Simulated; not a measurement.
```cif
data_structure
_symmetry_space_group_name_H-M 'P 1'
_symmetry_Int_Tables_number 1
_cell_length_a 6.1894
_cell_length_b 6.1894
_cell_length_c 4.2200
_cell_angle_alpha 90.000
_cell_angle_beta 90.000
_cell_angle_gamma 90.000
_cell_volume 161.66
loop_
_atom_site_label
_atom_site_type_symbol
_atom_site_fract_x
_atom_site_fract_y
_atom_site_fract_z
_atom_site_occupancy
V1 V 0.50000 0.00000 0.37781 1
V2 V 0.00000 0.50000 0.62219 1
P1 P 0.00000 0.00000 0.50000 1
P2 P 0.50000 0.50000 0.50000 1
O1 O 0.70108 0.50000 0.71186 1
O2 O 0.00000 0.79892 0.71186 1
O3 O 0.00000 0.50000 0.24507 1
O4 O 0.50000 0.00000 0.75493 1
O5 O 0.00000 0.20108 0.71186 1
O6 O 0.29892 0.50000 0.71186 1
O7 O 0.20108 0.00000 0.28814 1
O8 O 0.50000 0.29892 0.28814 1
O9 O 0.50000 0.70108 0.28814 1
O10 O 0.79892 0.00000 0.28814 1
```

Space group P4/nmm; a structure from a database of computed crystals, not necessarily the ambient phase; not relaxed (largest force 1.1 eV/Å); computed without spin polarisation.

These are results of DFT, r2SCAN, plane-wave PAW, default files, scalar-relativistic, not measurements.

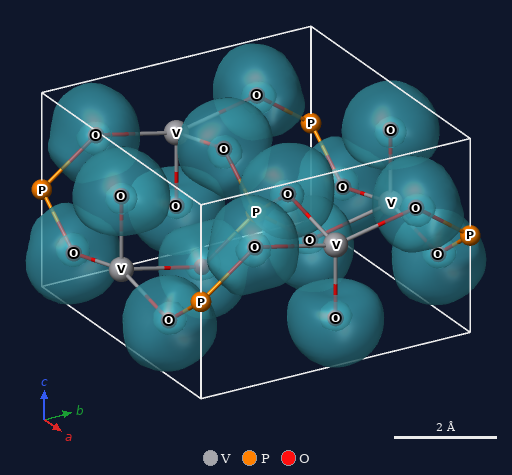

VPO5. Isosurface of the electron localisation function at 0.65 (cyan), seen at an oblique angle. Core shells and regions of very low density are left out. Sticks mark near contacts.

Core electrons are frozen (PAW), and the valence fields are smoothed inside the atomic spheres.

What do the ELF domains correspond to?

Answer. The ELF exceeds this value in eight regions on O in which the atom's valence shell and bonds are merged and two regions wrapped around O (the valence shell of each), counted in one cell of 14 atoms. Any copies at cell faces, edges or corners count once.

Values along the shortest contacts:
P–O (1.53 Å): the ELF peaks at about 0.85 between the atoms, as expected for a shared but strongly polarised pair. V–O (1.59 Å): the ELF peaks at about 0.75 in the valence shell of O, 0.5 Å from its nucleus, and is about 0.35 at the midpoint.

Cost: the run behind this (14 atoms in its input) took 52 s of wall time on one thread of Intel Xeon Platinum 8259CL (Skylake/Cascade Lake). Launch command: `dft run input.yaml --threads 1 --pin off --max-ram 2560MiB --backend cpu --events-out ev --progress --plain --runs-dir out`. The host was shared, so the time is rough. The program was a development build.
